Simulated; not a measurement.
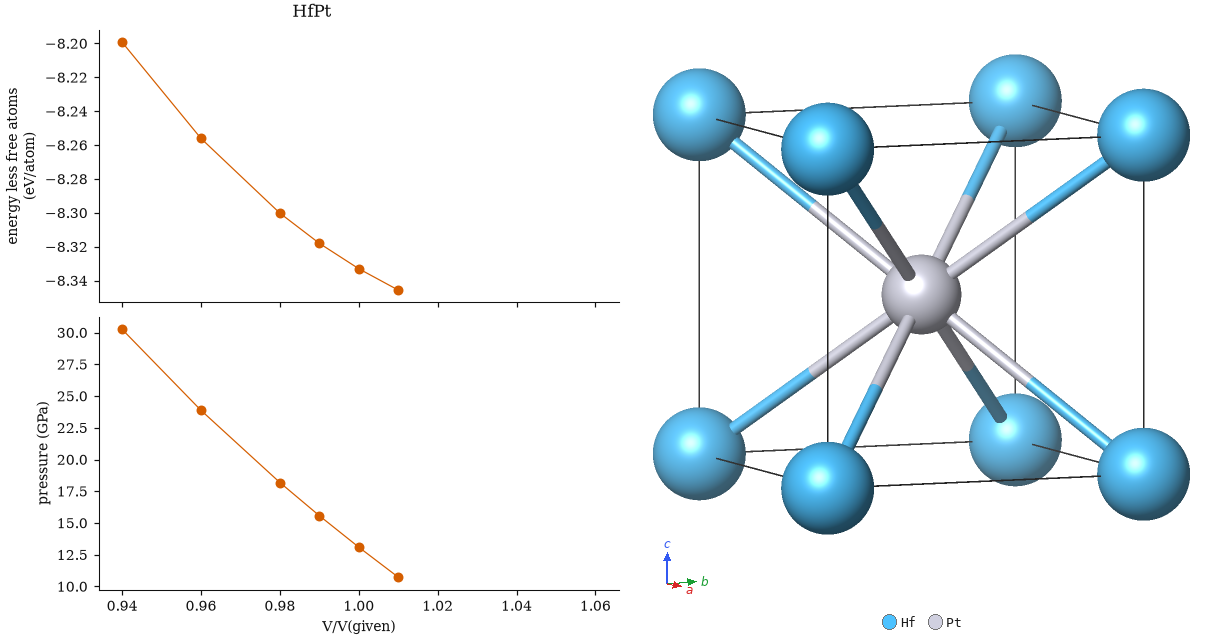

Plotted: energy less free atoms and pressure against V/V(given) for HfPt, space group Pm-3m (No. 221). The conventional cell is drawn beside the plot.

Cell as given: a = 3.230 Å, b = 3.230 Å, c = 3.230 Å, α = 90.00°, β = 90.00°, γ = 90.00°; 2 atoms.

How it was computed, with an electronic-structure code: periodic Kohn-Sham DFT of a crystal at fixed atoms, scaled to the stated factor times the given cell; pressure positive in compression, energy less spherical unpolarised free atoms. Level: PBEsol.

- method: all-electron LAPW
- relativity: scalar
- k mesh: 11×11×11
- occupations: Fermi–Dirac
- smearing width: 0.03 eV
- basis error target: 1 (meV/atom)
- nucleus: Gaussian

V(given) is 16.85 Å³/atom.

The points at V/V(given) 1.02, 1.04 and 1.06 are left out of the plot. What values does the calculation give there?

| V/V(given) | energy less free atoms (eV/atom) | pressure (GPa) |
| --- | --- | --- |
| 1.02 | −8.3556 | 8.5 |
| 1.04 | −8.3690 | 4.3 |
| 1.06 | −8.3738 | 0.4 |

Limits of the calculation: no spin-orbit coupling on heavy atoms; the volumes run don't bracket the minimum of the energy, so any equilibrium value is extrapolated.

Cost: 9 timed runs behind this (inputs of 2 atoms) took 19 to 27 s of wall time each (median 21 s), on one thread of Intel Xeon 6975P-C (Granite Rapids). Launch command: `dft run input.yaml --threads 1 --pin off --max-ram 3072MiB --backend cpu --events-out ev --progress --plain --runs-dir out`. The hosts were shared with other jobs. The program was a development build.
